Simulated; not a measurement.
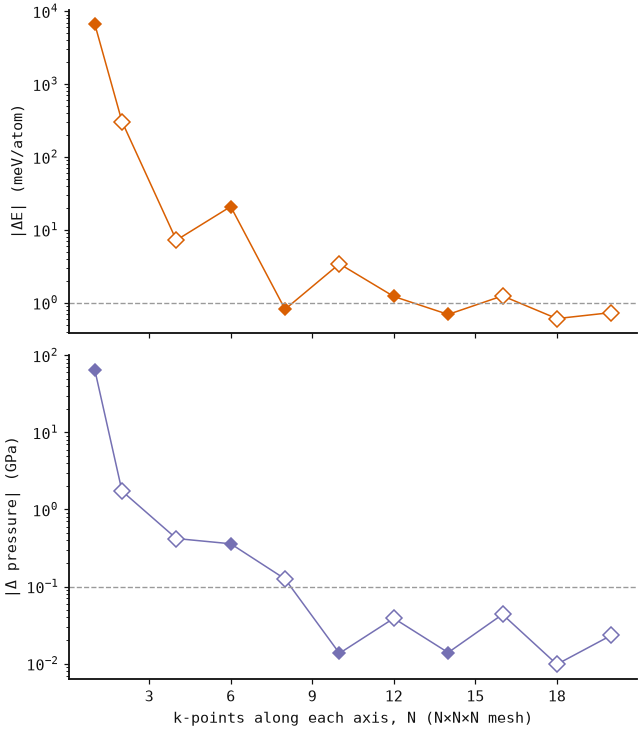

Convergence test: the k-point mesh is varied and all else is held.
System: ZrS (Fm-3m, 2 atoms in the cell).
Method: DFT r2SCAN, scalar-relativistic, plane waves, PAW; cutoff 500 eV, Gaussian smearing of 0.1 eV.
ΔE is the free energy less its value at the densest setting, 22×22×22.
Dashed lines or grey bands mark the tolerance: 1 meV/atom and 0.1 GPa.
On logarithmic panels, open markers lie below the reference value and filled ones above.

What is enough for the free energy to 1 meV/atom?

The free energy is within 1 meV/atom of the densest setting's value from 18×18×18 on. The agreement at 8×8×8 and 14×14×14 is by chance. It is off by 6600 meV/atom at 1×1×1, 0.81 meV/atom at 8×8×8 and 1.2 meV/atom at 16×16×16. The system is metallic at this level.

And the pressure, to 0.1 GPa?

The pressure is within 0.1 GPa of the densest setting's value from 10×10×10 on. It is off by 65 GPa at 1×1×1, 0.42 GPa at 4×4×4 and 0.13 GPa at 8×8×8.

Cost: 12 timed runs behind this (r2SCAN single point; inputs of 2 atoms) took 3.5 to 51 s of wall time each (median 10 s), on one thread of Intel Xeon at 2.5 GHz (Skylake/Cascade Lake). The hosts were shared with other jobs. The program was a development build.
